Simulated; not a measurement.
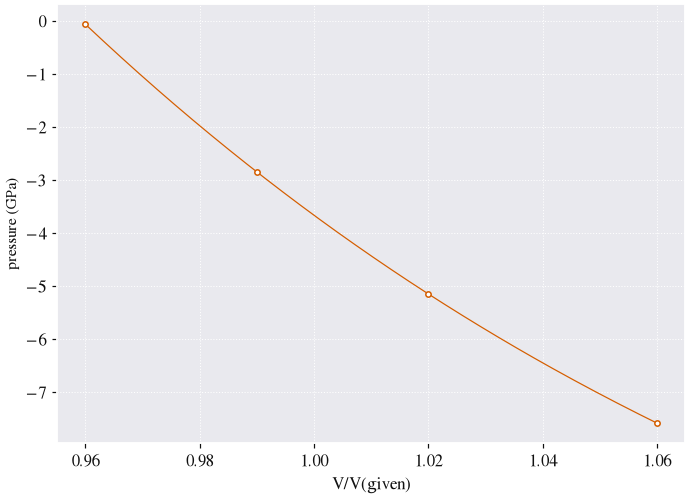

The figure shows the pressure against V/V(given).

Calculation: periodic Kohn-Sham DFT of a crystal at fixed atoms, scaled to the stated factor times the given cell; pressure positive in compression, energy less spherical unpolarised free atoms. Level: PBEsol.

For which of these solids was it computed?
A. TaN, P6_3/mmc (No. 194), 9.9 Å³/atom
B. TaS₂, P-3m1 (No. 164), 19.0 Å³/atom
C. RbLuS₂, R-3m (No. 166), 26.3 Å³/atom
D. Ga₂Cu, P4/mmm (No. 123), 15.6 Å³/atom

D, Ga₂Cu: pressure from −7.579 GPa to −0.061 GPa. The others give: TaS₂, pressure from −1.1 GPa to 14.7 GPa; RbLuS₂, pressure from −4.596 GPa to 0.129 GPa; TaN, pressure from 29.2 GPa to 83.4 GPa.

For Ga₂Cu, limits of the calculation: PAW files made with PBE; no gap: field gradients move with the k mesh; the volumes run don't bracket the minimum of the energy, so any equilibrium value is extrapolated; the atomic fractions, and in a volume scan the shape, are frozen while scaling, which makes layered, chain and framework solids too stiff.

For RbLuS₂, limits of the calculation: field gradient without spin-orbit coupling on heavy atoms; no spin-orbit coupling on heavy atoms; the atomic fractions, and in a volume scan the shape, are frozen while scaling, which makes layered, chain and framework solids too stiff.

For TaN, limits of the calculation: field gradient without spin-orbit coupling on heavy atoms; no gap: field gradients move with the k mesh; no spin-orbit coupling on heavy atoms; the volumes run don't bracket the minimum of the energy, so any equilibrium value is extrapolated; the atomic fractions, and in a volume scan the shape, are frozen while scaling, which makes layered, chain and framework solids too stiff.

For TaS₂, limits of the calculation: field gradient without spin-orbit coupling on heavy atoms; no gap: field gradients move with the k mesh; no spin-orbit coupling on heavy atoms; the atomic fractions, and in a volume scan the shape, are frozen while scaling, which makes layered, chain and framework solids too stiff.

Time and hardware: 18 timed runs behind this (inputs of 3 to 4 atoms) needed 7.5 to 56 s of wall time each (median 18 s), on one thread of various AMD EPYC, Arm Neoverse and Intel Xeon processors. Launch command: `dft run input.yaml --threads 1 --pin off --max-ram 4096MiB --backend cpu --events-out ev --progress --plain --runs-dir out`. The hosts were shared, so the times are rough. The program was a development build.
